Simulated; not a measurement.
System: Ag$_{3}$SI.

The calculation's input:

```
crystal:
  lattice:
    - [3.4416866939, 1.9870587392, 2.8101254182]
    - [-3.4416866939, 1.9870587392, 2.8101254182]
    - [0.0, -3.9741174784, 2.8101254182]
  atoms:
    - { symbol: I, position: [0.5, 0.5, 0.5] }
    - { symbol: Ag, position: [0.8895, 0.0175, 0.53] }
    - { symbol: Ag, position: [0.0175, 0.53, 0.8895] }
    - { symbol: Ag, position: [0.53, 0.8895, 0.0175] }
    - { symbol: S, position: [0.0319, 0.0319, 0.0319] }
hamiltonian:
  xc: pbe
  pseudopotentials: { kind: paw }
kpoints:
  mp_grid: { grid: [6, 6, 6] }
scf:
  occupations: { method: fermi_dirac, width: 0.05 }
output:
  forces: true
  stress: true
  eigenvalues: true
  write_density: true
  write_potential: true
  elf: true
  volumetric_format: npy
```

Run with:

```sh
dft run input.yaml --threads 2 --pin off --max-ram 5120MiB --backend cpu --events-out ev --progress --plain --runs-dir out
```

Below, planes, directions and counts refer to the conventional cell (a = 6.88 Å, b = 6.88 Å, c = 8.43 Å, α = 90.00°, β = 90.00°, γ = 120.00°).

Space group R3; not relaxed (largest force 0.4 eV/Å); computed pressure about 3 GPa in this cell.

Computed with an electronic-structure code, Kohn-Sham DFT of a periodic cell, PBE, built-in PAW.

What will maps of the valence pseudo-density and electron localisation function show?

Answer. Ag–S (2.52 Å): ρ at the midpoint is about 0.41 e/Å³; the ELF peaks at about 0.85 in the valence shell of S, 0.8 Å from its nucleus, and drops to about 0.15 between the two atoms.

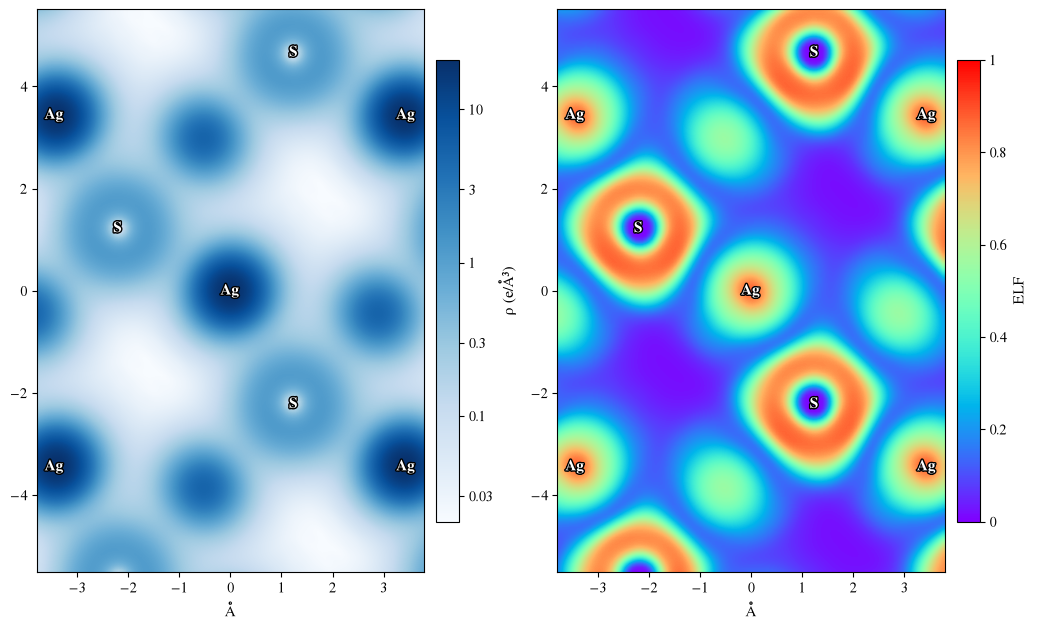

Computed valence pseudo-density and electron localisation function on the (101) plane of the conventional cell, in this order. Atoms just off the plane (Ag, 0.6 Å away) can leave unmarked features too.

The PBE single point behind this (5 atoms in its input) took 15 s on 2 threads of Intel Xeon at 2.7 GHz, with a peak memory of 0.5 GiB. The host was shared, so the time is rough. The program was a development build.
